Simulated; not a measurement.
# Li₂MnO₂: what the fields show

Input file:

```
crystal:
  lattice:
    - [3.262484095, 0.0, 0.0]
    - [-1.6312420475, 2.8253941057, 0.0]
    - [0.0, 0.0, 5.4154836764]
  atoms:
    - { symbol: Li, position: [0.6666666667, 0.3333333333, 0.3650097217] }
    - { symbol: Li, position: [0.3333333333, 0.6666666667, 0.6349902783] }
    - { symbol: Mn, position: [0.0, 0.0, 0.0], spin: 4.6 }
    - { symbol: O, position: [0.3333333333, 0.6666666667, 0.245169707], spin: 0.15 }
    - { symbol: O, position: [0.6666666667, 0.3333333333, 0.754830293], spin: 0.15 }
basis:
  ecutwfc: 420
kpoints:
  mp_grid: { grid: [12, 12, 6] }
hamiltonian:
  xc: pbe
scf:
  occupations: { method: gaussian, width: 0.02 }
output:
  forces: true
  stress: true
  eigenvalues: true
  populations: true
  write_density: true
  write_potential: true
  elf: true
  volumetric_format: npy
magnetization:
  spin_polarized: true
relax:
  adjacent_minimum: "off"
  f_tol: 0.01
  max_steps: 30
  cell: { stress_tol: 0.1, fix: [volume] }
```

Command:

```sh
dft run input.yaml --threads 1 --pin off --max-ram 2560MiB --backend cpu --events-out ev --progress --plain --runs-dir out
```

Below, planes, directions and counts refer to the conventional cell (a = 3.26 Å, b = 3.26 Å, c = 5.43 Å, α = 90.00°, β = 90.00°, γ = 120.00°).

The fields are those of the relaxed geometry.

Space group P-3m1; changed on purpose from its base cell (volume × 1.06, shape and atoms relaxed); computed pressure about −5 GPa in this cell; spin-polarised.

Method: DFT PBE, scalar-relativistic, plane waves, PAW.

In a PAW calculation such maps are meaningful between the atoms, not at the nuclei.

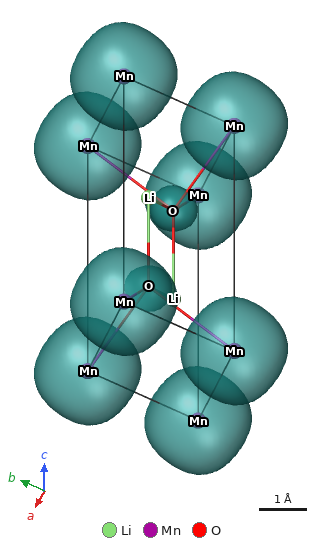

Figure 1. Isosurface of the magnetisation density (up minus down) at +0.08 e/Å³ (teal), seen at an oblique angle. Sticks mark near contacts.

Q: Where is the spin, and how is it ordered?

A: The largest spin moments sit on Mn: +4.2 μB in one cell of 5 atoms, with smaller moments on O (up to +0.13 μB): parallel main moments, as the calculation's own cell holds one site of this kind. The cell of the calculation (5 atoms) carries 5.0 μB of net spin moment.

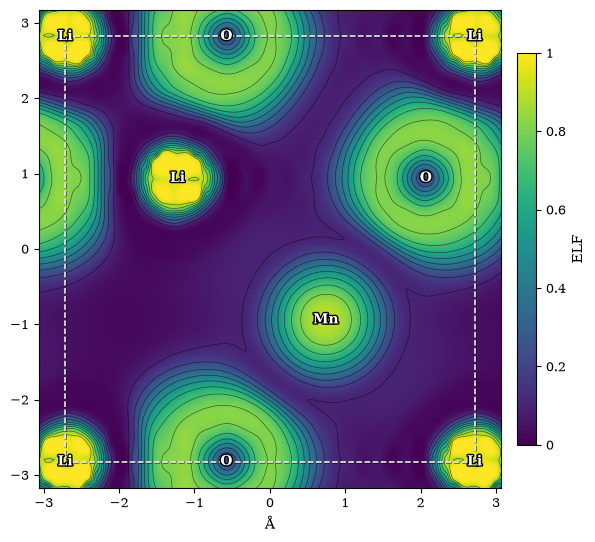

Figure 2. ELF on the (110) plane of the conventional cell.

Q: What do the fields say about this system?

A: Atoms in the plane: Li, Mn and O. Li–O (1.99 Å): the ELF peaks at about 0.85 in the valence shell of O, 0.6 Å from its nucleus, and falls to about 0 next to Li (an ionic contact with no shared pair). Mn–O (2.30 Å): the ELF peaks at about 0.80 in the valence shell of O, 0.6 Å from its nucleus, and is about 0.15 at the midpoint: no localised pair shows between them. Li–O (2.14 Å): the ELF peaks at about 0.85 in the valence shell of O, 0.6 Å from its nucleus, and falls to about 0 next to Li (a largely ionic contact). The features right at Li and Mn lie inside the PAW spheres, where the map follows smoothed inner orbitals and isn't to be read closely.

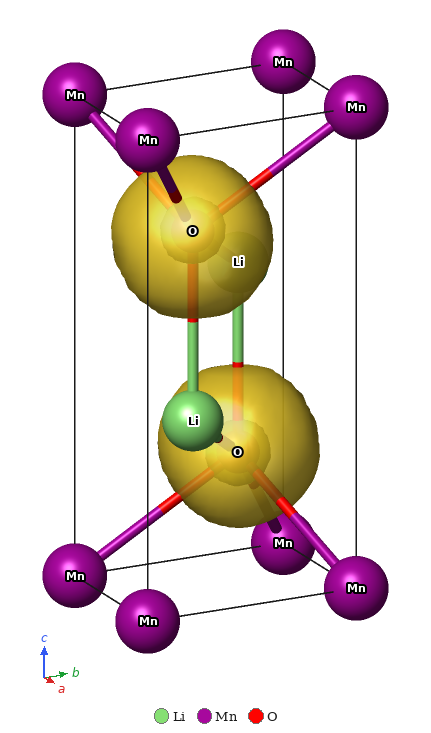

Figure 3. Isosurface of the ELF at 0.7 (yellow), seen slightly off an axis. Core shells and regions of very low density are left out. Sticks mark near contacts.

Q: What do the ELF domains correspond to?

A: The ELF exceeds this value in two regions wrapped around O (the valence shell of each), counted in one cell of 5 atoms. Regions shared between cells count once.

Q: Does the calculation give a band gap?

A: It is gapped, with a Kohn–Sham gap of 1.4 eV at the computed k-points (the band edges may lie off the mesh, which would make the gap smaller).

The PBE fixed-volume relaxation behind this (5 atoms in its input) needed 3 min of wall time on one thread of Intel Xeon at 2.5 GHz (Skylake/Cascade Lake), with a peak memory of 0.52 GiB. The host was shared, so the time is rough. The program was a development build.
